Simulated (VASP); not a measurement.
Hf (slab)

```
Hf
1.0
     3.08291    0.00000    0.00000
     0.00000    3.08291    0.00000
     0.00000    0.00000   21.09278
Hf
3
Direct
  0.50000 0.50000 0.18964
  0.00000 0.00000 0.28673
  0.50000 0.50000 0.38368
```

All numbers below come from Kohn-Sham DFT of a periodic cell, LDA, VASP PAW LDA potentials, recommended in VASP.

The density is the valence pseudo-density of a PAW calculation; it isn't the true density close to the nuclei.

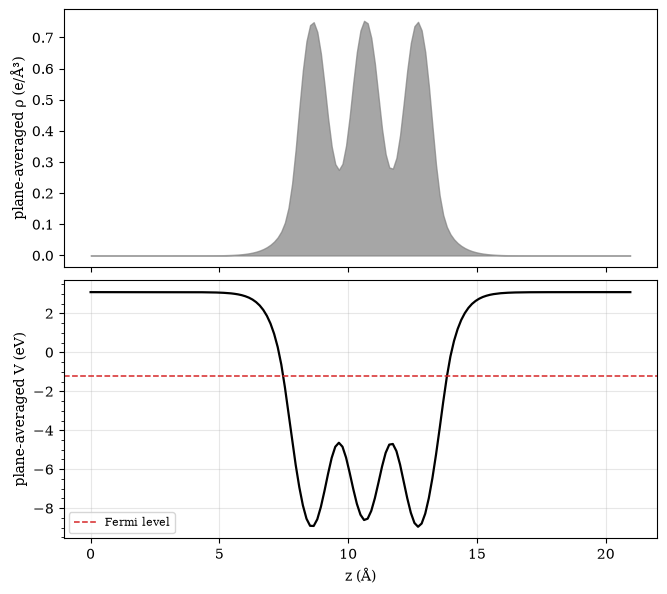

Figure 1. Plane average of the electrostatic potential energy of an electron and of the valence charge density (pseudo) across the slab.

How far above the Fermi level of the calculation is the vacuum level?

Answer. 4.3 eV.

How thick is the slab, and how wide the vacuum?

Answer. The outermost nuclei are 4.1 Å apart, in 3 atomic planes; the rest of the cell's height, 17.0 Å, is vacuum.

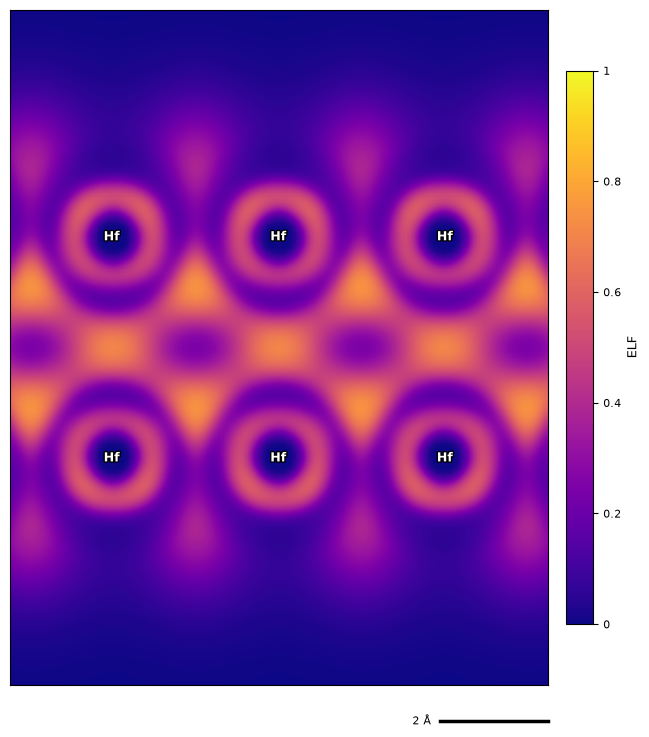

Figure 2. ELF on the (100) plane of the calculation cell, a cut from vacuum to vacuum.

Describe what can be read from this map.

Answer. The plane passes through Hf nuclei. Hf–Hf (3.08 Å): the ELF is about 0.30 at the midpoint. The features right at Hf lie inside the PAW spheres, where the map follows smoothed inner orbitals and isn't to be read closely.

The LDA single point behind this (3 atoms in its input) took 3 min of wall time on one MPI rank of Intel Xeon Platinum 8375C (Ice Lake). Launch command: `mpirun -np 1 vasp_std > vasp.out`. The host was shared, so the time is rough.
